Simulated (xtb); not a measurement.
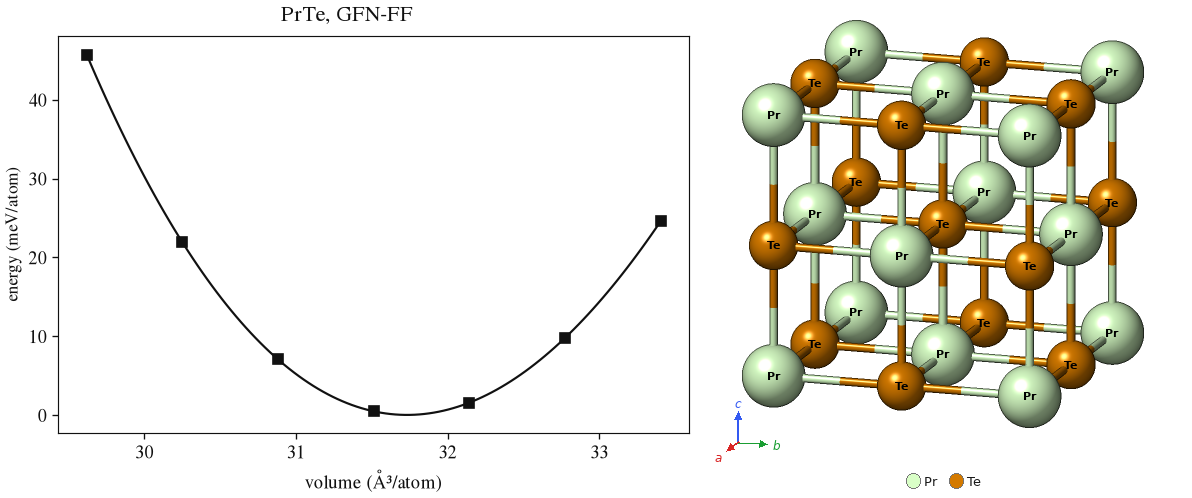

Plotted: energy against volume for PrTe, space group Fm-3m (No. 225). The conventional cell is drawn beside the plot.

Starting cell:
```
CELL_PARAMETERS angstrom
0.00000 3.15860 3.15860
3.15860 0.00000 3.15860
3.15860 3.15860 0.00000
ATOMIC_POSITIONS crystal
Pr 0.00000 0.00000 0.00000
Te 0.50000 0.50000 0.50000
```

How it was computed, with xtb 6.7.1: interatomic potential or force field; energies at scaled volumes of the given cell, shape and fractions fixed, counted from the fit's minimum, third-order Birch-Murnaghan fit.

method GFN-FF; potentials GFN FF.

This calculation gives: equilibrium volume 31.73 Å³/atom and bulk modulus 95.6 GPa.

Now Pr is replaced by Er on all its sites, which gives ErTe in the same structure. What happens?

The equilibrium volume falls from 31.73 to 28.94 Å³/atom (−8.8 %) and the bulk modulus rises from 95.6 to 99.5 GPa (+4.1 %).

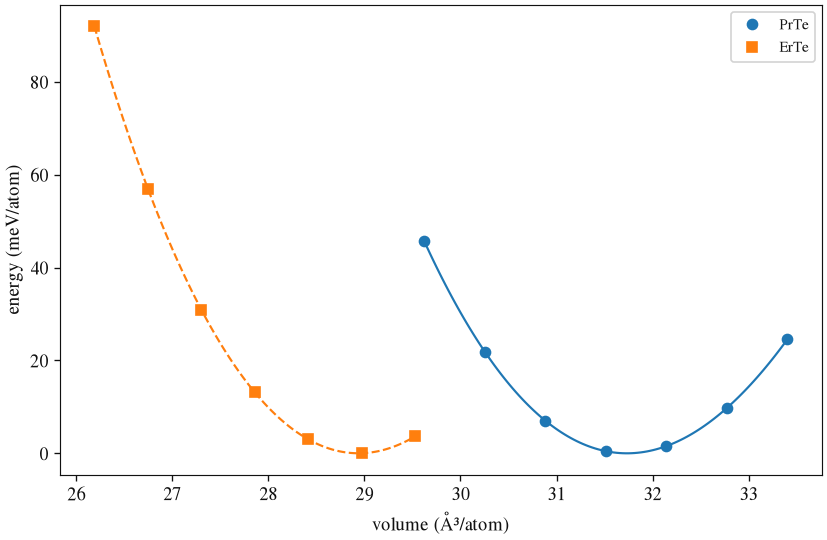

The two results together.

For both, limits of the calculation: periodic GFN-FF energy per atom depends on the supercell.

V0 and the bulk modulus come from third-order Birch–Murnaghan fits.

Time and hardware: two timed runs behind this needed 0.35 s of wall time each, on one thread of Arm Neoverse N1. Launch command: `xtb POSCAR --gfnff --grad`. The hosts were shared with other jobs.
